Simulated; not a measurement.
# A series of single points on ScCuO₂

System: ScCuO₂ (R-3m, 4 atoms in the cell).
Method: DFT PBE+U, scalar-relativistic, plane waves, PAW, Ueff = 4 eV on Cu d, spin-polarised.

The 5 runs differ only in the geometry, by an even scaling of the cell at fixed fractional positions. The structure derives from an entry of the Crystallography Open Database.

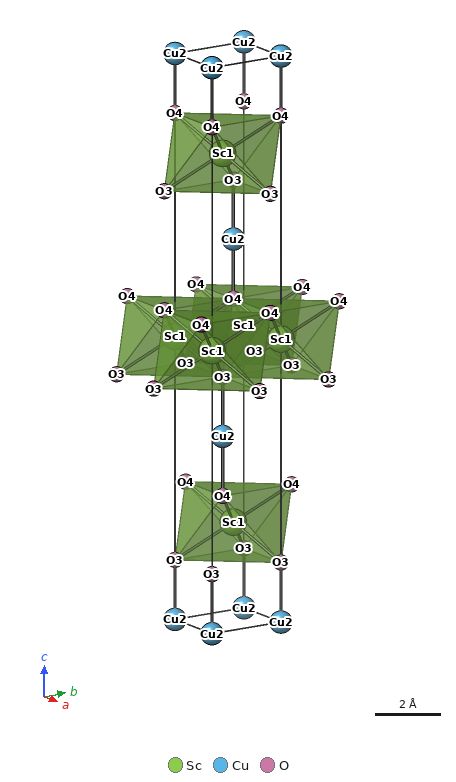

Figure 1. The structure of run 3 (polyhedral view of the cell 3 times as large as that of the calculation, set on its symmetry axes, seen slightly off an axis; polyhedra are completed across the faces of the cell; atoms are numbered from 1 in the order of the input).

### Input of run 3
```yaml
crystal:
  lattice:
    - [1.6696454249, 0.9639702355, 5.9156319854]
    - [-1.6696454249, 0.9639702355, 5.9156319854]
    - [0.0, -1.927940471, 5.9156319854]
  atoms:
    - { symbol: Sc, position: [0.5, 0.5, 0.5] }
    - { symbol: Cu, position: [0.0, 0.0, 0.0], spin: 2.5 }
    - { symbol: O, position: [0.1052, 0.1052, 0.1052] }
    - { symbol: O, position: [0.8948, 0.8948, 0.8948] }
basis:
  ecutwfc: 420
kpoints:
  mp_grid: { grid: [12, 12, 12] }
hamiltonian:
  xc: pbe
  hubbard: { sites: [{ species: Cu, l: d, u_eff: 4.0 }] }
scf:
  occupations: { method: gaussian, width: 0.02 }
output:
  forces: true
  stress: true
  eigenvalues: true
  populations: true
magnetization:
  spin_polarized: true
```

Command:
```bash
dft run input.yaml --threads 1 --pin off --max-ram 2560MiB --backend cpu --events-out ev --progress --plain --runs-dir out
```

Lattice vectors (Å) and fractional positions of run 3:
```
   1.669645    0.963970    5.915632
  -1.669645    0.963970    5.915632
   0.000000   -1.927940    5.915632
Sc  0.500000  0.500000  0.500000
Cu  0.000000  0.000000  0.000000
O   0.105200  0.105200  0.105200
O   0.894800  0.894800  0.894800
```

Run 2 differs from it as follows:
```diff
-    - [1.6696454249, 0.9639702355, 5.9156319854]
-    - [-1.6696454249, 0.9639702355, 5.9156319854]
-    - [0.0, -1.927940471, 5.9156319854]
+    - [1.6392814809, 0.9464396043, 5.8080511087]
+    - [-1.6392814809, 0.9464396043, 5.8080511087]
+    - [0.0, -1.8928792085, 5.8080511088]
```

### Results, with one run withheld

```csv
run,volume per atom (Å³),"free energy per atom, from the lowest run given (meV)",pressure (GPa),gap on the mesh (eV)
1,12.752,0.00,3.92,2.73
2,13.517,?,?,?
3,14.282,35.88,−9.99,2.69
4,15.302,117.99,−15.42,2.48
5,16.577,258.78,−19.57,2.25
```

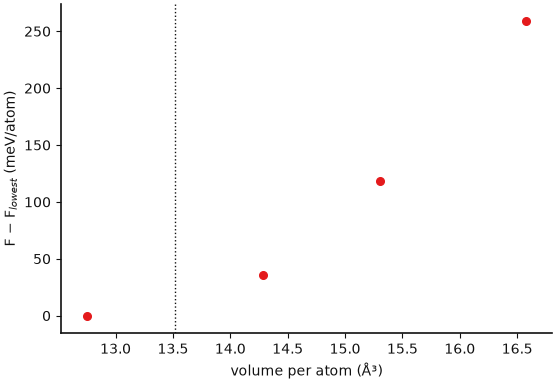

Figure 2. Free energy per atom of the runs given; the dotted line marks run 2.

Estimate the energy of run 2 from the others.

A quadratic polynomial in V^(−2/3) (the Birch–Murnaghan form), fitted to the 4 runs given, misses them by at most 0.36 meV per atom. With x = V^(−2/3) − 0.16729 Å⁻², it reads F = 58.845 − 9736 x + 3.7916e+05 x² (meV per atom). At run 2 it gives 2.11 meV per atom, and the run itself gives 1.47. The slope of the fit gives a pressure −dF/dV of −4.12 GPa there, and the run prints −4.12 GPa. The fit has its minimum at 13.081 Å³ per atom, where V d²F/dV² gives 134 GPa. Cell shape and fractional positions are held, so this is the stiffness under even scaling; the relaxed bulk modulus wasn't computed. The gap on the mesh goes, without turning, from 2.73 eV in run 1 to 2.25 eV in run 5; run 2 has 2.73 eV. These are gaps of this functional on this mesh, which can miss the band edges; they aren't the measured gap.

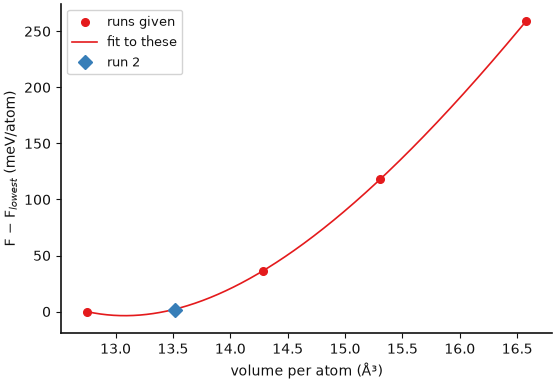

Figure 3. The fit and the withheld run.

### Output, shortened to warnings, some set-up lines, iterations and results (run 2)
```
WARN: the starting moments were not kept: the SCF closed with an absolute magnetisation of 1.5e-6 μB, where they sum to 2.5 μB in size (1 site). That is at most 0.1 of that sum. Measured as dr2_m measures the in/out step, that magnetisation stands 6.9e-13 eV from none, at or under the dr2_threshold of 1.0e-7 eV: it is no larger than a step whose dr2_m would equal this threshold. The system may …
Basis set: ecut = 420 eV, 1075 PW (Γ), FFT grids on a1−a3, a2−a3, a3, exchange–correlation on 48×48×90 points (8 copies of the dense FFT grid, shifted against one another)
Symmetry: 12 space group operations
k-points: 189 of 1728
Initial density: superposition of atomic densities (chi_scale 0.1, normalization cell, long waves kept (reshape's long-wave potential 0.15 eV rms))
[...]
SCF iter   1: F=—  HF=-9897.898526 eV  |F-HF|=—  |Δ(HF+E_count)|=         —  Δρ=1.66e-1 (↑1.41e-1 ↓1.66e-1)  dr2=9.88e-1  dr2_m=1.15e1  M=0.000 μB ∫|m|=0.419 μB  β_m=0.30  …
SCF iter   2: F=—  HF=-9898.700676 eV  |F-HF|=—  |Δ(HF+E_count)|=   8.02e-1  Δρ=1.15e-1 (↑1.15e-1 ↓1.03e-1)  dr2=2.43e-1  dr2_m=5.81e0  M=0.000 μB ∫|m|=0.382 μB  β_m=0.30  …
SCF iter   3: F=—  HF=-9899.194205 eV  |F-HF|=—  |Δ(HF+E_count)|=   4.94e-1  Δρ=8.16e-2 (↑7.98e-2 ↓8.16e-2)  dr2=1.04e-1  dr2_m=3.18e0  M=0.000 μB ∫|m|=0.284 μB  β_m=0.30  …
SCF iter   4: F=—  HF=-9899.491549 eV  |F-HF|=—  |Δ(HF+E_count)|=   2.97e-1  Δρ=6.29e-2 (↑6.29e-2 ↓5.32e-2)  dr2=3.74e-2  dr2_m=1.66e0  M=0.000 μB ∫|m|=0.242 μB  β_m=0.30  …
SCF iter   5: F=—  HF=-9899.623618 eV  |F-HF|=—  |Δ(HF+E_count)|=   1.32e-1  Δρ=4.42e-2 (↑4.42e-2 ↓4.15e-2)  dr2=3.67e-3  dr2_m=9.10e-1  M=0.000 μB ∫|m|=0.190 μB  β_m=0.30  …
[... 9 lines ...]
SCF iter  15: F=-9899.771558 eV  HF=-9899.771558 eV  |F-HF|=4.87e-9  |Δ(HF+E_count)|=   3.35e-7  Δρ=5.58e-6 (↑5.58e-6 ↓2.71e-6)  dr2=7.80e-9  dr2_m=7.97e-9  M=0.000 μB …
SCF iter  16: F=-9899.771558 eV  HF=-9899.771558 eV  |F-HF|=1.44e-8  |Δ(HF+E_count)|=   2.05e-8  Δρ=2.08e-6 (↑1.47e-6 ↓2.08e-6)  dr2=1.54e-8  dr2_m=1.54e-10  M=0.000 μB …
SCF iter  17: F=-9899.771558 eV  HF=-9899.771558 eV  |F-HF|=4.73e-11  |Δ(HF+E_count)|=   5.11e-9  Δρ=3.70e-7 (↑3.37e-7 ↓3.70e-7)  dr2=4.87e-12  dr2_m=6.02e-11  M=0.000 μB …
SCF iter  18: F=-9899.771558 eV  HF=-9899.771558 eV  |F-HF|=5.46e-12  |Δ(HF+E_count)|=  6.00e-11  Δρ=8.48e-8 (↑7.01e-8 ↓8.48e-8)  dr2=1.70e-12  dr2_m=2.43e-12  M=0.000 μB …
SCF 1 converged in 18 iterations: F = -9899.771558 eV  dr2 = 1.70e-12
WARN: the starting moments were not kept: the SCF closed with an absolute magnetisation of 1.5e-6 μB, where they sum to 2.5 μB in size (1 site). That is at most 0.1 of that sum. Measured as dr2_m measures the in/out step, that magnetisation stands 6.9e-13 eV from none, at or under the dr2_threshold …
SCF converged after 18 iterations
Magnetization: 0.0000 μB (21.0000 up, 21.0000 down)
Absolute magnetization: 0.0000 μB (∫|ρ↑−ρ↓|, with the PAW one-centre terms)
Spin contamination: 0.0000 ħ² per cell (⟨S²⟩ above its minimum at these occupations)
Per-site moments (μB) at R_I (Å): [(-1.6220497706194213e-7, 0.8971322710670643), (-1.274894307704056e-7, 0.7561211335904481), (3.4696757216046083e-7, 0.7561211335904491), (3.469675721396639e-7, 0.7561211335904481)]
Free energy (F): -9899.771558 eV
Harris-Foulkes:  -9899.771558 eV  (|F-HF|=5.46e-12)
Internal energy: -9899.771558 eV  (E = F + TS)
E sigma→0 (E₀):  -9899.771558 eV
Fermi energy:    9.459900 eV
--- Per-component energies (eV) ---
  E_band       = -669.619216
  E_kinetic    = 910.887985
  E_local      = -6764.562461  (includes V_loc(G=0)·N_el)
  E_nonlocal   = 573.555597
  E_hartree    = 2855.769420
  E_xc         = -340.841750
  E_vxc        = -432.096332  (∫ρ·V_xc dr)
[...]
```

Notes: The electronic state found may not be the lowest one. The program warns: starting moments were lost or changed.

Cost: 5 timed runs behind this (PBE+U single point; inputs of 4 atoms) took 46 to 57 s of wall time each (median 53 s), on one thread of AMD EPYC 7B13 (Zen 3). The hosts were shared, so the times are rough. The program was a development build.
